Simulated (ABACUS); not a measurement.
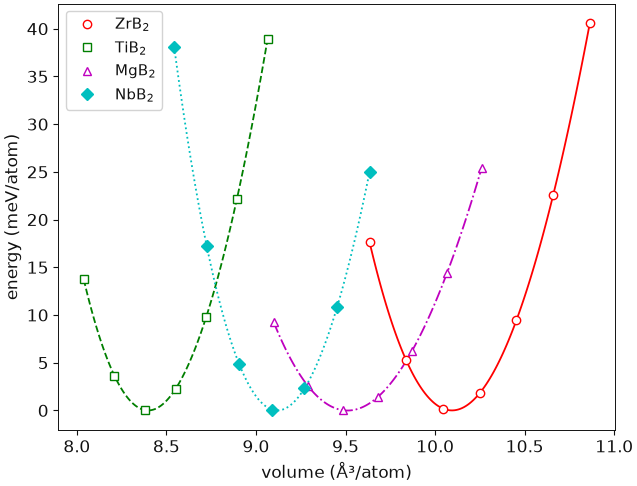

Calculation (ABACUS 3.10.1): DFT in plane waves or numerical atomic orbitals with pseudopotentials, no spin polarisation; energies at scaled volumes of the given cell, shape and fractions fixed, counted from the fit's minimum, third-order Birch-Murnaghan fit. Level: PBEsol.

k mesh 10×10×8; occupations Fermi–Dirac; smearing width 0.05 eV; potentials PseudoDojo NC SR 0.4.1 PBEsol standard.

Figure. Energy against volume, with one curve for each compound, for MgB₂, NbB₂, TiB₂ and ZrB₂ (all in space group P6/mmm (No. 191)).

Settings that differ: ZrB2: density cutoff 4140 eV, wave cutoff 1030 eV; TiB2: density cutoff 4570 eV, wave cutoff 1140 eV; MgB2: density cutoff 4570 eV, wave cutoff 1140 eV; NbB2: density cutoff 4460 eV, wave cutoff 1120 eV.

The fitted equilibrium volumes, smallest first, are TiB₂ 8.398, NbB₂ 9.119, MgB₂ 9.511, ZrB₂ 10.094 Å³/atom. The fitted bulk moduli, smallest first, are MgB₂ 155.3, ZrB₂ 249.9, TiB₂ 266.5, NbB₂ 301.6 GPa.

Keep in mind: the atomic fractions, and in a volume scan the shape, are frozen while scaling, which makes layered, chain and framework solids too stiff.

Run times: 32 timed runs behind this (PBEsol equation of state; inputs of 3 atoms) took 5.7 to 64 s of wall time each (median 7.7 s), on 4 MPI ranks of Intel Xeon 6975P-C (Granite Rapids) or Intel Xeon Platinum 8488C (Sapphire Rapids). Launch command: `OMP_NUM_THREADS=1 mpirun -np 4 abacus > log`. The hosts were shared with other jobs, which can slow a run.
